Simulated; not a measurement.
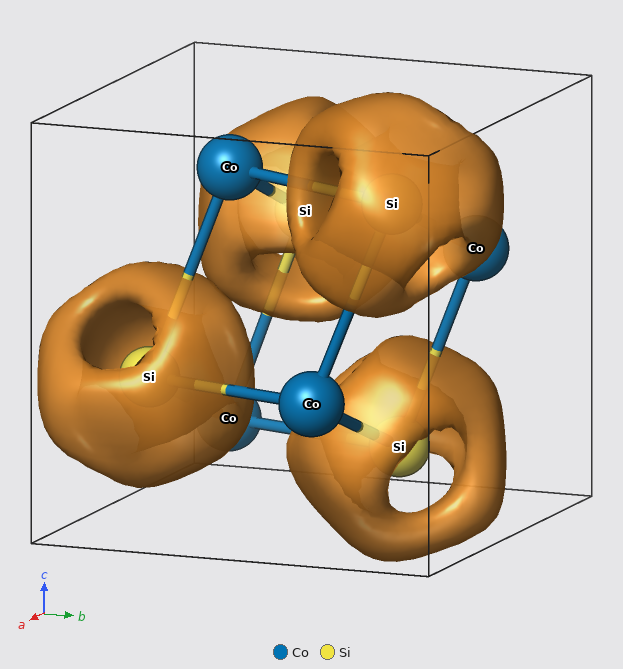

Figure. CoSi. Isosurface of the electron localisation function at 0.55 (orange), seen slightly off an axis. Core shells and regions of very low density are left out. Sticks mark near contacts.

Space group P2₁3; computed without spin polarisation.

Theory: DFT PBEsol, scalar-relativistic, plane waves, PAW.

Core electrons are frozen (PAW), and the valence fields are smoothed inside the atomic spheres.

```
Co Si
1.0
     4.38583    0.00000    0.00000
     0.00000    4.38583    0.00000
     0.00000    0.00000    4.38583
Co Si
4 4
Cartesian
  0.6388 0.6388 0.6388
  1.5542 3.7471 2.8317
  2.8317 1.5542 3.7471
  3.7471 2.8317 1.5542
  3.6987 3.6987 3.6987
  2.8800 0.6871 1.5058
  1.5058 2.8800 0.6871
  0.6871 1.5058 2.8800
```

Q: Identify the bonds, lone pairs and shells in this picture.

A: The surface consists of four regions wrapped around Si (the valence shell of each), counted in one cell of 8 atoms. Any copies at cell faces, edges or corners count once. Profiles from the grid: Co–Si (2.30 Å): the ELF peaks at about 0.65 in the valence shell of Si, 0.9 Å from its nucleus, and is about 0.40 at the midpoint. Co–Si (2.40 Å): the ELF peaks at about 0.70 in the valence shell of Si, 0.9 Å from its nucleus, and is about 0.50 at the midpoint.

Q: Does the calculation make it a metal, or give it a gap?

A: It has no gap at the Fermi level in this calculation.

Time and hardware: a run of the PBEsol cell relaxation behind this (8 atoms in its input) took 43 s (wall time) on 2 threads of Intel Xeon Platinum 8488C (Sapphire Rapids), with a peak memory of 0.52 GiB. Launch command: `dft run input.yaml --threads 2 --pin off --max-ram 5120MiB --backend cpu --events-out ev --progress --plain --runs-dir out`. The host was shared, and the program was a development build.
